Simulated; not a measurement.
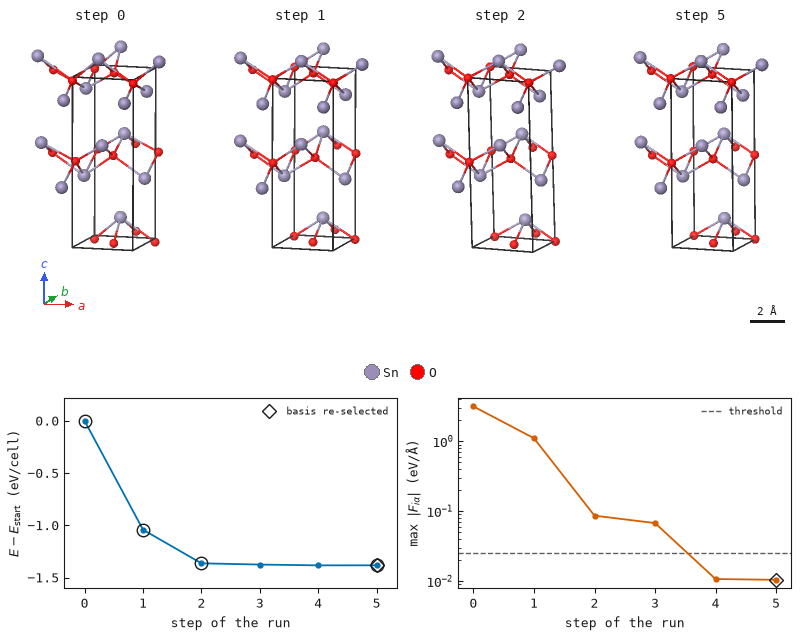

Frames of a relaxation of solid SnO (set up in P1) (coarse preliminary run), marked on the history of the run. The picture is a ball-and-stick view of the cell of the calculation, reduced to other axes, seen slightly off an axis. Lengths and directions refer to the drawn axes.

All numbers below come from DFT PBE, scalar-relativistic, plane waves, PAW. (plane-wave cutoff 420 eV; k-point mesh 4 × 4 × 2; occupations gaussian; smearing width 0.1 eV; no spin polarisation; cell and atoms relaxed; force threshold 0.025 eV/Å; at most 60 steps)

> What happens along the run?

A Sn atom moves most relative to the cell: 0.28 Å roughly along [1 1 0]. By element the largest moves are Sn 0.28 Å, O 0.24 Å. The volume changes by −0.3 %, with a 3.843 → 3.861 Å (+0.5 %), b 3.864 → 3.870 Å (+0.2 %), c 10.351 → 10.258 Å (−0.9 %), α 89.6° → 90.0°, β 88.8° → 89.9°, γ 89.5° → 90.0°. Among the contacts that change: O–Sn 2.559 → 2.256 Å, O–Sn 1.976 → 2.256 Å, O–Sn 2.034 → 2.256 Å, O–Sn 2.088 → 2.255 Å. Among the angles between lasting bonds that change: Sn–O–Sn 132.4° → 118.2°, O–Sn–O 132.4° → 118.2°, O–Sn–O 104.7° → 117.8°. Within 0.06 Å the space group is P1 at the start and P4/nmm at the end; at a tighter tolerance small leftover displacements or strains of the cell lower it. Over 4 accepted moves (5 points after the start) the energy falls by 1.382 eV per cell of the calculation. The largest force component goes from 3.2 to 0.01 eV/Å. Pressure: 6.06 GPa at the start and 0.00 GPa at the end. The SCF was repeated once at an unchanged geometry on a basis and grid sized afresh for the cell, which shifted the energy by 0.3 meV per cell of the calculation at most. From step 0 to 1: a Sn atom moves most (0.19 Å), energy −1.042 eV per cell of the calculation. From step 1 to 2: a Sn atom moves most (0.20 Å), volume −0.1 %, energy −0.321 eV per cell of the calculation. From step 2 to 5: Sn atoms move most (0.09 Å), volume −0.2 %, energy −19.2 meV per cell of the calculation.

Limits of the set-up: layers or molecules are held without a dispersion correction, so any spacing between them is unreliable.

The PBE cell relaxation behind this (8 atoms in its input) needed 40 s (wall time) on one thread of Intel Xeon 6975P-C (Granite Rapids), with a peak memory of 0.46 GiB. Command: `dft run input.yaml --threads 1 --pin off --max-ram 2560MiB --backend cpu --events-out ev --progress --plain --runs-dir out`. The host was shared, so the time is rough. The program was a development build.
